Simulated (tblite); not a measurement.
## Single-point calculation of MgO

The run: single-point calculation of MgO (Fm-3m, 2 atoms in the cell). Method and program: with the settings of its input (tblite 0.8.0).

The structure derives from an entry of the Crystallography Open Database. The geometry comes from this level: r2SCAN. It belongs to a series of runs on one base structure; here: accuracy = 10.0.

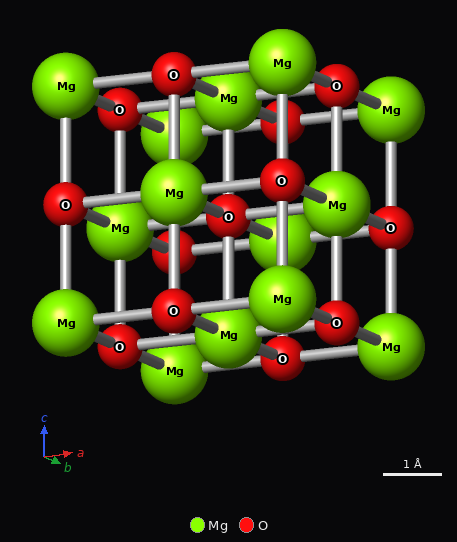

Fig. 1: The structure as given in the input (ball-and-stick view of the cell 4 times as large as that of the calculation, set on its symmetry axes, seen at an oblique angle). Near neighbours in the crystal (not all of them lie inside the picture): Mg has 6 O at 2.10 Å; O has 6 Mg at 2.10 Å.

The input
```python
import json
from ase import Atoms
from ase.build import make_supercell
from ase.units import Bohr, GPa, Hartree
from tblite.interface import Calculator

atoms = Atoms(['Mg', 'O'],
              cell=[[0.0, 2.10216803, 2.10216803], [2.10216803, 0.0, 2.10216803], [2.10216803, 2.10216803, 0.0]],
              scaled_positions=[[0.0, 0.0, 0.0], [0.5, 0.5, 0.5]],
              pbc=True)
cluster = make_supercell(atoms, [[-2, 2, 2], [2, -2, 2], [2, 2, -2]])
calc = Calculator('GFN1-xTB', cluster.numbers, cluster.positions / Bohr, lattice=cluster.cell[:] / Bohr, periodic=cluster.pbc)
calc.set('temperature', 0.02 / Hartree)
calc.set('max-iter', 150)
calc.set('accuracy', 10.0)
res = calc.singlepoint()
levels = res.get('orbital-energies') * Hartree
nv = round(res.get('orbital-occupations').sum() / 2)
cells = len(cluster) // len(atoms)
out = {'energy_per_cell': res.get('energy') * Hartree / cells, 'homo': levels[nv - 1], 'lumo': levels[nv],
       'stress': (-res.get('virial') * Hartree / cluster.get_volume() / GPa).tolist(), 'charges': res.get('charges')[:len(atoms)].tolist(), 'electrons': 2 * nv / cells}
json.dump(out, open('results.json', 'w'))
for key, value in out.items():
    print(key, value)
```

Hardware: 1 thread of Arm Neoverse N1, 54 GiB of memory available, shared host.

Command:
```bash
python run.py
```

Log
```
------------------------------------------------------------
  cycle        total energy    energy error   density error
------------------------------------------------------------
      1     -161.6863759175  -1.6142424E+02   1.4071471E+00
      2     -173.4028111188  -1.1716435E+01   5.3774732E-01
      3     -173.3498431608   5.2967958E-02   1.9917328E-01
      4     -171.4702051964   1.8796380E+00   4.6029522E-01
      5     -173.9840438352  -2.5138386E+00   7.8137441E-02
      6     -174.0528554822  -6.8811647E-02   3.3547859E-02
      7     -174.0364626035   1.6392879E-02   4.8595783E-02
      8     -174.0629769744  -2.6514371E-02   1.6940178E-02
      9     -174.0666776249  -3.7006505E-03   4.2458792E-03
     10     -174.0668841262  -2.0650129E-04   2.3484487E-03
     11     -174.0666606794   2.2344687E-04   4.6476234E-03
     12     -174.0669446595  -2.8398013E-04   9.3555688E-04
     13     -174.0669520004  -7.3408975E-06   6.1413954E-04
     14     -174.0669569087  -4.9083095E-06   1.2205544E-04
------------------------------------------------------------

 total:                                   5.017 sec
energy_per_cell -148.01884870405527
homo -15.5603270014194
lumo -15.527042098473942
stress [[22.630507522420178, 3.628168313905668e-12, 3.2262268165688476e-12], [3.6280857684982503e-12, 22.630507522417386, -6.917971833055388e-12], [3.226380511329032e-12, -6.918059450621369e-12, 22.63050752241845]]
charges [0.7890608943207629, -0.7890627896243811]
electrons 8.0
```

Summary

| quantity | value |
| --- | --- |
| outcome | converged |
| space group (tolerance 0.01 Å) | Fm-3m (225) |
| electrons treated | 8 |
| total energy | −148.0188 eV |
| band gap | 0.03 eV |
| pressure | 22.63 GPa |
| wall time | 6.3 s |
| peak memory | 0.1 GiB |

Remarks

Settings noted for this run: accuracy = 10.0.
